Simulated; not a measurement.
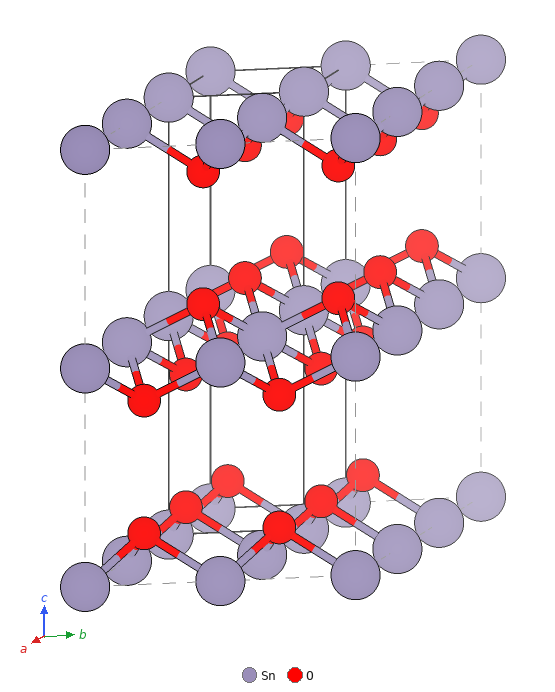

We look at a ball-and-stick model of the crystal slightly off an axis. The picture spans 3×2×1 cells, one conventional unit cell being drawn with solid lines.

SnO$_{2}$, space group P6_3/mmc (No. 194), a = 3.21 Å, b = 3.21 Å, c = 10.34 Å, α = 90.00°, β = 90.00°, γ = 120.00°.

Level of theory and settings: unnamed code, DFT PBE+D3(BJ), scalar-relativistic, plane waves, PAW, 420 eV cutoff, a 12×12×4 mesh of k-points, Gaussian smearing of 0.02 eV, no spin polarisation.

> What is the electronic character?

A semiconductor at this level, with a gap of 2.08 eV on the k-mesh (the true edges may lie between mesh points, so the gap can be somewhat smaller).

Provenance: a structure listed in the Materials Project. This is the structure after a relaxation with DFT PBE+D3(BJ), scalar-relativistic, plane waves, PAW.

The PBE+D3(BJ) cell relaxation behind this (6 atoms in its input) needed 1.7 min on one thread of Arm Neoverse V1, with a peak memory of 0.45 GiB. The host was shared with other jobs. The program was a development build.
